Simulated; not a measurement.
# Geometry relaxation of Al2Cu (part 2 of 2)

Continued. System: Al2Cu (6 atoms in the cell). Method: DFT r2SCAN, scalar-relativistic, plane waves, PAW, no spin polarisation; cutoff 500 eV, 10×10×6 k-mesh, Gaussian smearing of 0.1 eV. The structure derives from a Materials Project entry. It belongs to a series of runs on one base structure; here: biaxial strain in the a-b plane, c and atoms relaxed: -6.0 %.

Geometry of the input (Å; fractional positions):
```
2.6950  2.6950  0.0000
-2.6950  2.6950  0.0000
0.0000  0.0000  5.9406
Al 0.5000  -0.0000  0.2500
Al -0.0000  0.5000  0.2500
Al -0.0000  0.5000  0.7500
Al 0.5000  -0.0000  0.7500
Cu 0.0000  0.0000  0.5000
Cu 0.5000  0.5000  0.0000
```

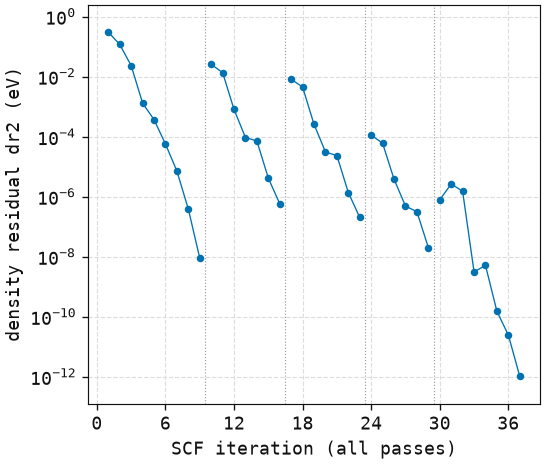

Figure 1. Convergence of the self-consistent field: density residual dr2 against the SCF iteration. The dotted lines part the SCF passes of the relaxation: geometry steps, rejected trials and re-solves on a re-selected basis. The 5 passes take 6 to 9 iterations each, 37 in all.

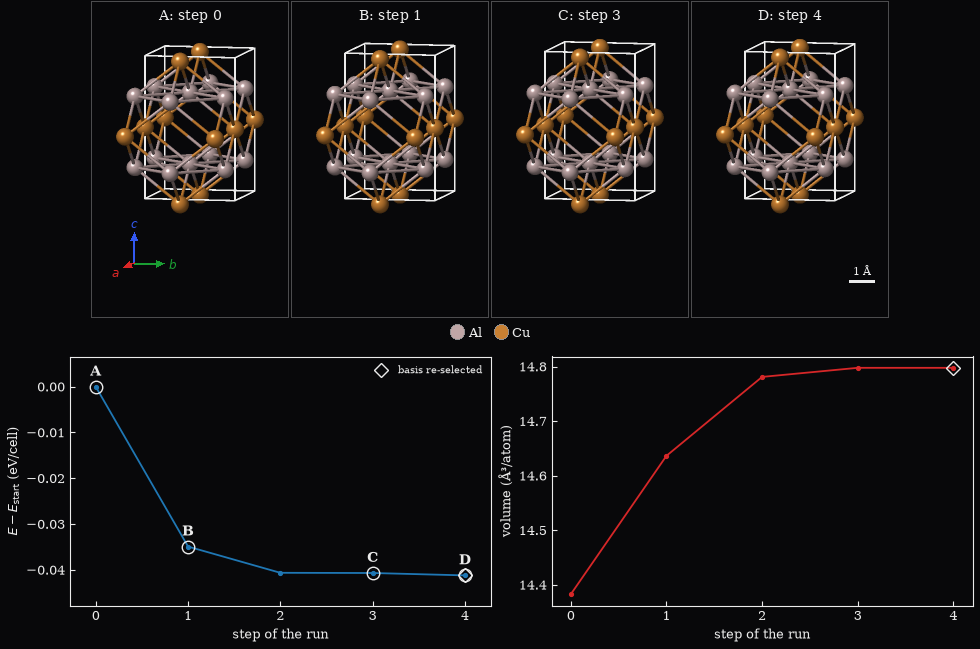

Figure 2. Frames of the relaxation (ball-and-stick view of the cell of the calculation, repeated 2 × 1 × 1, seen slightly off an axis) above the curves, on which the letters mark them (the first geometry is step 0 here and step 1 in the log).

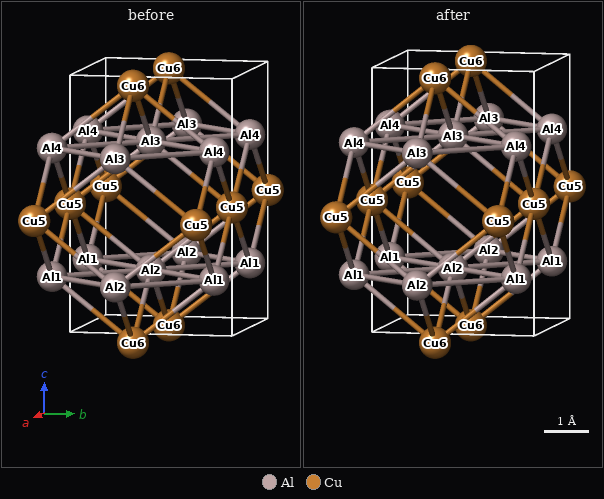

Figure 3. Before (left) and after (right) the relaxation, at one scale (ball-and-stick view of the cell of the calculation, repeated 2 × 1 × 1, seen slightly off an axis). The energy falls by 40.7 meV per cell of the calculation in 3 geometry steps. All forces vanish by symmetry, so only the cell relaxes. The pressure goes from 11.89 to 7.95 GPa. No atom moves by more than 0.005 Å relative to the cell. The drawn cell changes as follows: a = b stay at 3.811 Å, c 5.941 → 6.112 Å (+2.9 %); the volume changes by +2.9 %. Among the contacts that change: Al1–Cu5 2.416 → 2.443 Å. The space group stays I4/mmm (No. 139). A last SCF at the same geometry on a re-selected plane-wave basis shifts the energy by −0.5 meV per cell of the calculation. (Atoms are counted from 1 in the order of the input.)

```
basis re-selected at this cell: Δ(F+E_penalty+E_count) = -5.200e-4 eV, ΔP = +0.005 GPa vs the last step (what re-selecting the basis moved, of the pressure what is left beyond the Pulay correction that the steps carried, after the strain that the cell walked since its last selection, with what the two solves' SCF thresholds leave and, on support functions, any second-order correction that the steps lacked; it is no measure of the basis error at this ecutwfc). This SCF's stress stands 1.11e-2 GPa from its target on what of the cell is left free (relax.cell.stress_tol is 1.50e-2 GPa) and its largest allowed force component is 5.25e-17 eV/Å (relax.f_tol is 8.00e-3 eV/Å): within both
SCF converged after 8 iterations
Free energy (F): -15424.959174 eV
Harris-Foulkes:  -15424.959174 eV  (|F-HF|=5.46e-12)
Internal energy: -15424.950198 eV  (E = F + TS)
E sigma→0 (E₀):  -15424.954686 eV
Entropy (-TS):   -0.008976 eV (-1.496 meV/atom)
Fermi energy:    10.004491 eV
--- Per-component energies (eV) ---
  E_band       = -1006.677531
  E_kinetic    = 698.506868
  E_local      = -11616.983816  (includes V_loc(G=0)·N_el)
  E_nonlocal   = 809.261643
  E_hartree    = 5212.809024
  E_xc         = -320.401987
  E_vxc        = -383.932631  (∫ρ·V_xc dr)
  E_paw        = -5231.584247  (= ΣΔE_a)
  E_vpaw       = -963.661748  (= ΣTr[D̂ρ^β])
  E_aug_tail   = 0.000290  (compensation charges beyond the density's cutoff)
  E_vtau       = 24.513753  (kinetic-family band-sum trace: ∫τ·v_τ [+ j·A + Jᵃ·Aᵃ] dr)
  E_ewald      = -4975.715327
  E_core_change = -0.842648  (= ΣΔE_core)
  E_smearing   = -0.008976  (= −TS)
  E_closure    = -0.000000  (closes the sum)
  Σ components = -15424.959174   (vs F -15424.959174, Δ=0.00e0)
--- Forces (eV/Å), atoms counted from 1 ---
  atom   1  Al    -0.00000000    -0.00000000    -0.00000000
  atom   2  Al     0.00000000     0.00000000     0.00000000
  atom   3  Al    -0.00000000    -0.00000000    -0.00000000
  atom   4  Al     0.00000000     0.00000000     0.00000000
  atom   5  Cu     0.00000000     0.00000000     0.00000000
  atom   6  Cu     0.00000000     0.00000000     0.00000000
  max |Σ_I F_I| component: 3.82e-17 eV/Å
--- Stress (GPa, compression-positive) ---
       11.922745       0.000000       0.000000
        0.000000      11.922745       0.000000
        0.000000       0.000000       0.011146
  P = ⅓ Tr σ = 7.9522 GPa (79.522 kbar)
--- Band table (eV; the first three rows and the last of 84) ---
  k-point 0: bands = ["-107.8434", "-107.8434", "-63.6764", "-63.6762", "-63.6099", "-63.6099", "-63.6099", "-63.6099", "-1.1592", "2.3905", "3.4171", "4.8640", "5.1305", "5.1305", "5.2294", "5.6178", "5.6831", "5.6831", "5.7731", "5.8771", "6.0036", "8.4681", "8.4681", "12.1025", "12.2938", "12.3051", "12.9962", "12.9962", "13.5225", "13.5225", "14.4765"]
  k-point 1: bands = ["-107.8434", "-107.8434", "-63.6764", "-63.6762", "-63.6099", "-63.6099", "-63.6099", "-63.6099", "-1.0430", "1.6221", "4.2277", "4.8884", "5.1557", "5.1557", "5.2049", "5.5867", "5.6264", "5.6264", "5.8855", "5.9589", "5.9951", "8.6441", "8.6441", "11.6473", "11.9268", "11.9268", "12.1758", "12.3725", "14.0059", "14.3410", "14.7676"]
  k-point 2: bands = ["-107.8434", "-107.8434", "-63.6763", "-63.6762", "-63.6099", "-63.6099", "-63.6099", "-63.6099", "-0.6958", "0.6624", "4.9550", "5.0146", "5.1379", "5.2302", "5.2302", "5.4937", "5.4937", "5.4945", "5.9085", "5.9718", "6.8015", "9.1333", "9.1333", "10.0886", "10.8094", "10.8094", "12.3993", "12.5804", "13.3288", "13.4915", "16.4118"]
  k-point 83: bands = ["-107.8434", "-107.8434", "-63.6762", "-63.6762", "-63.6101", "-63.6101", "-63.6101", "-63.6101", "4.2608", "4.2608", "4.2608", "4.2608", "4.2969", "4.2969", "4.7512", "4.7512", "5.8869", "5.8869", "6.2018", "6.2018", "6.3392", "6.3392", "6.3392", "6.3392", "7.2395", "7.2395", "13.9651", "13.9651", "13.9651", "13.9651", "14.6598"]
--- Relaxed structure (4 steps of the walk, 4 accepted, 1 SCFs on fresh bases) ---
  F+E_penalty+E_count = -15424.95917422 eV   max|allowed force component| = 5.248e-17 eV/Å   (the final SCF, on the basis selected at the relaxed cell)
  cell:  # Å, volume = 88.7863 Å³
    - [2.695049092, 2.695049092, -1.5930017419401044e-33]
    - [-2.695049092, 2.695049092, -2.0481452791109523e-33]
    - [5.016262813918333e-34, -4.0130088444717976e-33, 6.111991380764576]
  atoms:
    - { symbol: Al, position: [0.5, 2.0939484642714397e-34, 0.25] }
    - { symbol: Al, position: [1.6286264383379756e-34, 0.5, 0.25] }
    - { symbol: Al, position: [4.885879315013927e-34, 0.5, 0.75] }
    - { symbol: Al, position: [0.5, 6.28184539281432e-34, 0.75] }
    - { symbol: Cu, position: [4.0947458056617963e-35, -1.3846882208891875e-35, 0.5] }
    - { symbol: Cu, position: [0.5, 0.5, 1.857391116482339e-36] }
```

**Trajectory as extended XYZ (Å, eV, eV/Å), 5 frames, from step=1 to step=5**
```
6
Lattice="2.6950 2.6950 0.0000 -2.6950 2.6950 0.0000 0.0000 0.0000 5.9406" Properties=species:S:1:pos:R:3:forces:R:3 step=1 energy=-15424.91798 pressure_GPa=11.89
Al    1.3475    1.3475    1.4851    0.0000   0.0000   0.0000
Al   -1.3475    1.3475    1.4851    0.0000   0.0000   0.0000
Al   -1.3475    1.3475    4.4554    0.0000   0.0000   0.0000
Al    1.3475    1.3475    4.4554    0.0000   0.0000   0.0000
Cu    0.0000    0.0000    2.9703    0.0000   0.0000   0.0000
Cu    0.0000    2.6950    0.0000    0.0000   0.0000   0.0000
6
Lattice="2.6950 2.6950 0.0000 -2.6950 2.6950 0.0000 0.0000 0.0000 6.0454" Properties=species:S:1:pos:R:3:forces:R:3 step=2 energy=-15424.95288 pressure_GPa=9.41
Al    1.3475    1.3475    1.5113    0.0000   0.0000   0.0000
Al   -1.3475    1.3475    1.5113    0.0000   0.0000   0.0000
Al   -1.3475    1.3475    4.5340    0.0000   0.0000   0.0000
Al    1.3475    1.3475    4.5340    0.0000   0.0000   0.0000
Cu    0.0000    0.0000    3.0227    0.0000   0.0000   0.0000
Cu    0.0000    2.6950    0.0000    0.0000   0.0000   0.0000
6
Lattice="2.6950 2.6950 0.0000 -2.6950 2.6950 0.0000 0.0000 0.0000 6.1051" Properties=species:S:1:pos:R:3:forces:R:3 step=3 energy=-15424.95861 pressure_GPa=8.09
Al    1.3475    1.3475    1.5263    0.0000   0.0000   0.0000
Al   -1.3475    1.3475    1.5263    0.0000   0.0000   0.0000
Al   -1.3475    1.3475    4.5788    0.0000   0.0000   0.0000
Al    1.3475    1.3475    4.5788    0.0000   0.0000   0.0000
Cu    0.0000    0.0000    3.0526    0.0000   0.0000   0.0000
Cu    0.0000    2.6950    0.0000    0.0000   0.0000   0.0000
6
Lattice="2.6950 2.6950 0.0000 -2.6950 2.6950 0.0000 0.0000 0.0000 6.1120" Properties=species:S:1:pos:R:3:forces:R:3 step=4 energy=-15424.95865 pressure_GPa=7.95
Al    1.3475    1.3475    1.5280    0.0000   0.0000   0.0000
Al   -1.3475    1.3475    1.5280    0.0000   0.0000   0.0000
Al   -1.3475    1.3475    4.5840    0.0000   0.0000   0.0000
Al    1.3475    1.3475    4.5840    0.0000   0.0000   0.0000
Cu    0.0000    0.0000    3.0560    0.0000   0.0000   0.0000
Cu    0.0000    2.6950    0.0000    0.0000   0.0000   0.0000
6
Lattice="2.6950 2.6950 0.0000 -2.6950 2.6950 0.0000 0.0000 0.0000 6.1120" Properties=species:S:1:pos:R:3:forces:R:3 step=5 energy=-15424.95917 pressure_GPa=7.95
Al    1.3475    1.3475    1.5280    0.0000   0.0000   0.0000
Al   -1.3475    1.3475    1.5280    0.0000   0.0000   0.0000
Al   -1.3475    1.3475    4.5840    0.0000   0.0000   0.0000
Al    1.3475    1.3475    4.5840    0.0000   0.0000   0.0000
Cu    0.0000    0.0000    3.0560    0.0000   0.0000   0.0000
Cu    0.0000    2.6950    0.0000    0.0000   0.0000   0.0000
```

**Key numbers**

```tsv
quantity	value
outcome	converged
space group (tolerance 0.01 Å)	I4/mmm (139)
electrons treated	50
free energy	−15424.9592 eV
Fermi energy	10.004 eV
gap on the k-point mesh	none (metallic)
pressure	7.95 GPa
final volume	88.79 Å³
largest force (length of the vector) at the end	under 0.001 eV/Å
final cell	a = 3.811 Å, b = 3.811 Å, c = 6.112 Å, α = 90.00°, β = 90.00°, γ = 90.00°
wall time	4.4 min
peak memory	0.7 GiB
```

Hardware: one thread of Intel Xeon at 2.5 GHz (Skylake/Cascade Lake). The host was shared with other jobs. The program was a development build.
